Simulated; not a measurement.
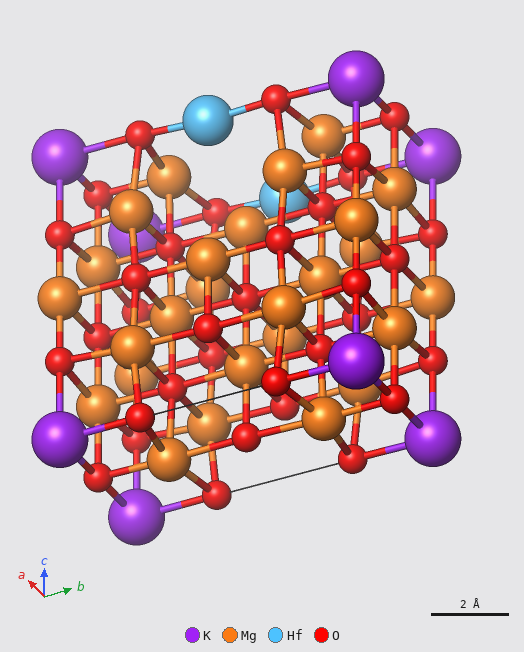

Reference structure: crystalline KHfMg14O15 (set up in Pmm2) in its unrelaxed database cell. A ball-and-stick model of the cell of the calculation, seen from a free direction.

Theory: DFT PBEsol, scalar-relativistic, plane waves, PAW. Settings: plane-wave cutoff 420 eV; k-point mesh 8 × 4 × 4; occupations gaussian; smearing width 0.1 eV; no spin polarisation.

Change: The cell is strained by +10.5 % along b, +3.3 % along c, −0.2 % along a (volume +13.9 %) and atoms are displaced by up to 0.15 Å (root mean square over those that move 0.07 Å) relative to the cell: Hf16 0.12 Å along −c, Mg10 0.15 Å along +c, O28 0.08 Å along [0 2 −1]. No relaxation follows.

Input file:
```yaml
crystal:
  lattice:
    - [4.4141129423, 0.0, 0.0]
    - [0.0, 9.6708554205, 0.0]
    - [0.0, 0.0, 8.9533450653]
  atoms:
    - { symbol: K, position: [0.0, 0.0, 0.9996238191] }
    - { symbol: Mg, position: [0.0, 0.0, 0.5024669049] }
    - { symbol: Mg, position: [0.0, 0.5, 0.4988951722] }
    - { symbol: Mg, position: [0.5, 0.2392398524, 1.0018788459] }
    - { symbol: Mg, position: [0.5, 0.7607601476, 1.0018788459] }
    - { symbol: Mg, position: [0.5, 0.2459676124, 0.5068086446] }
    - { symbol: Mg, position: [0.5, 0.7540323876, 0.5068086446] }
    - { symbol: Mg, position: [0.5, 0.0, 0.7505089905] }
    - { symbol: Mg, position: [0.5, 0.5, 0.7554292941] }
    - { symbol: Mg, position: [0.5, 0.0, 0.2697217302] }
    - { symbol: Mg, position: [0.5, 0.5, 0.258862175] }
    - { symbol: Mg, position: [0.0, 0.2343184968, 0.7421426072] }
    - { symbol: Mg, position: [0.0, 0.7656815032, 0.7421426072] }
    - { symbol: Mg, position: [0.0, 0.2441822199, 0.2625133793] }
    - { symbol: Mg, position: [0.0, 0.7558177801, 0.2625133793] }
    - { symbol: Hf, position: [0.0, 0.5, 0.9771284586] }
    - { symbol: O, position: [0.0, 0.0, 0.7193942047] }
    - { symbol: O, position: [0.0, 0.0, 0.2777416575] }
    - { symbol: O, position: [0.0, 0.5, 0.2581449885] }
    - { symbol: O, position: [0.5, 0.2451293054, 0.7409435163] }
    - { symbol: O, position: [0.5, 0.7548706946, 0.7409435163] }
    - { symbol: O, position: [0.5, 0.2531930082, 0.2434708057] }
    - { symbol: O, position: [0.5, 0.7468069918, 0.2434708057] }
    - { symbol: O, position: [0.5, 0.0, 0.0050659747] }
    - { symbol: O, position: [0.5, 0.5, 0.0058986089] }
    - { symbol: O, position: [0.5, 0.0, 0.4907346302] }
    - { symbol: O, position: [0.5, 0.5, 0.4924888273] }
    - { symbol: O, position: [0.0, 0.2786419333, -0.0013582282] }
    - { symbol: O, position: [0.0, 0.7213580667, -0.0013582282] }
    - { symbol: O, position: [0.0, 0.2637378023, 0.497547716] }
    - { symbol: O, position: [0.0, 0.7362621977, 0.497547716] }
basis:
  ecutwfc: 420
kpoints:
  mp_grid: { grid: [8, 4, 4] }
hamiltonian:
  xc: pbesol
scf:
  occupations: { method: gaussian, width: 0.1 }
output:
  forces: true
  stress: true
  eigenvalues: true
```

Run as
```bash
dft run input.yaml --threads 4 --pin off --max-ram 7168MiB --backend cpu --events-out ev --progress --plain --runs-dir out
```

### What does the calculation give for the changed structure?

Near-neighbour distances before and after: K–O 2.368 → 2.695 Å, Mg–O 2.248 → 2.243 to 2.551 Å, Mg–O 2.188 → 2.391 to 2.460 Å, Mg–O 2.124 → 1.979 to 2.372 Å. The space group stays Pmm2 (No. 25). It costs 131 meV per atom. Pressure: −3.7 GPa before, −14.3 GPa after. The principal stresses (compression positive) are −11.2 GPa along a, −13.1 GPa along c, −18.5 GPa along b. The largest force is 2.7 eV/Å, on Hf16, along +c. The forces point partly back along the displacements (cosine −0.63).

Drawn alike, the variant:

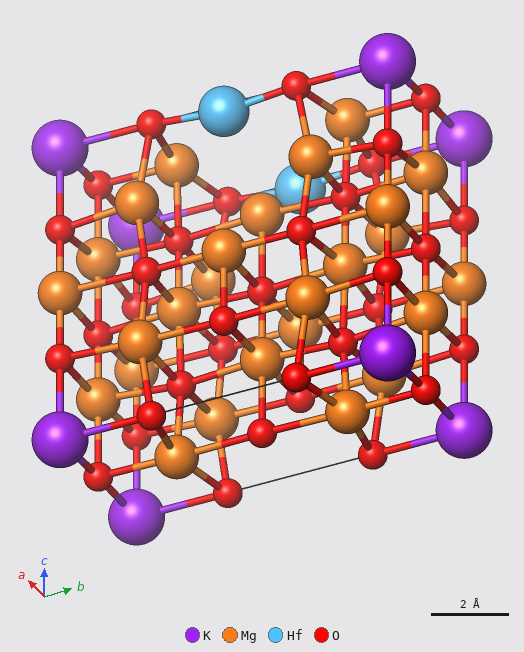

Of two timed runs behind this (PBEsol single point; inputs of 31 atoms), the shorter needed 4.1 min of wall time and the longer 4.6 min, on 4 threads of Arm Neoverse N1. The hosts were shared with other jobs. The program was a development build.
